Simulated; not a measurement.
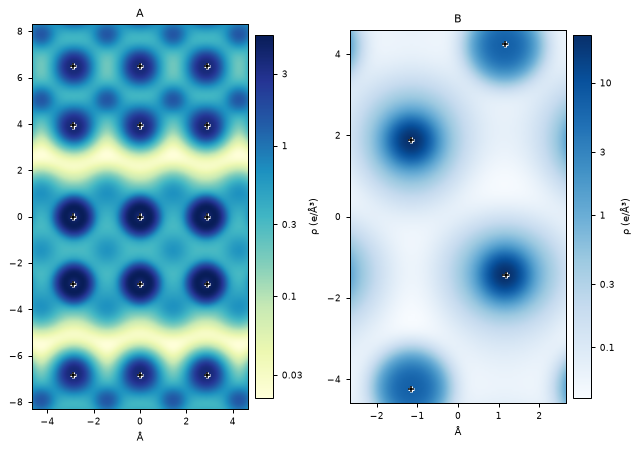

The valence electron density of 2 systems, each on a plane through atoms (crosses mark nuclei in the plane).

The calculation used DFT PBEsol, scalar-relativistic, plane waves, PAW.

System 1: CaSb2, the (010) plane of the conventional cell. Space group P2₁/m; a structure from a database of computed crystals, not necessarily the ambient phase; changed on purpose from its base cell (volume × 1.03, shape and atoms relaxed).

```
Ca Sb
1.0
     4.63120    0.00000   -0.08668
     0.00000    4.26133    0.00000
    -2.16174    0.00000    8.52690
Ca Sb
2 4
Cartesian
  1.1985 1.0653 2.4524
  1.2710 3.1960 5.9878
  3.4705 1.0653 0.0469
  -1.0011 3.1960 8.3933
  -1.0576 1.0653 5.3004
  3.5271 3.1960 3.1398
```

System 2: W2N3, the (100) plane of the conventional cell. Space group P6₃/mmc; a cell that goes back to a database of computed crystals (as listed there, or changed since), not necessarily the ambient phase.

```cif
data_structure
_symmetry_space_group_name_H-M 'P 1'
_symmetry_Int_Tables_number 1
_cell_length_a 2.8847
_cell_length_b 2.8847
_cell_length_c 15.8944
_cell_angle_alpha 90.000
_cell_angle_beta 90.000
_cell_angle_gamma 120.000
_cell_volume 114.54
loop_
_atom_site_label
_atom_site_type_symbol
_atom_site_fract_x
_atom_site_fract_y
_atom_site_fract_z
_atom_site_occupancy
W1 W 0.66667 0.33333 0.15871 1
W2 W 0.33333 0.66667 0.84129 1
W3 W 0.33333 0.66667 0.65871 1
W4 W 0.66667 0.33333 0.34129 1
N1 N 0.66667 0.33333 0.91118 1
N2 N 0.33333 0.66667 0.08882 1
N3 N 0.33333 0.66667 0.41118 1
N4 N 0.66667 0.33333 0.58882 1
N5 N 0.66667 0.33333 0.75000 1
N6 N 0.33333 0.66667 0.25000 1
```

Question: Match each panel to its system.

Answer: Panel A is system 2, W2N3: the plane holds W and N. W–W (2.88 Å): ρ at the midpoint is about 0.36 e/Å³. Panel B is system 1, CaSb2: the plane holds Ca and Sb.

Wall times: PBEsol single point (10 atoms), 9.6 s on 2 threads of Intel Xeon at 2.8 GHz (Skylake/Cascade Lake); PBEsol fixed-volume relaxation (6 atoms), 1.8 min on 2 threads of Arm Neoverse V2. Launch command: `dft run input.yaml --threads 2 --pin off --max-ram 5120MiB --backend cpu --events-out ev --progress --plain --runs-dir out`. This isn't a like-for-like benchmark. The hosts were shared with other jobs. The program was a development build.
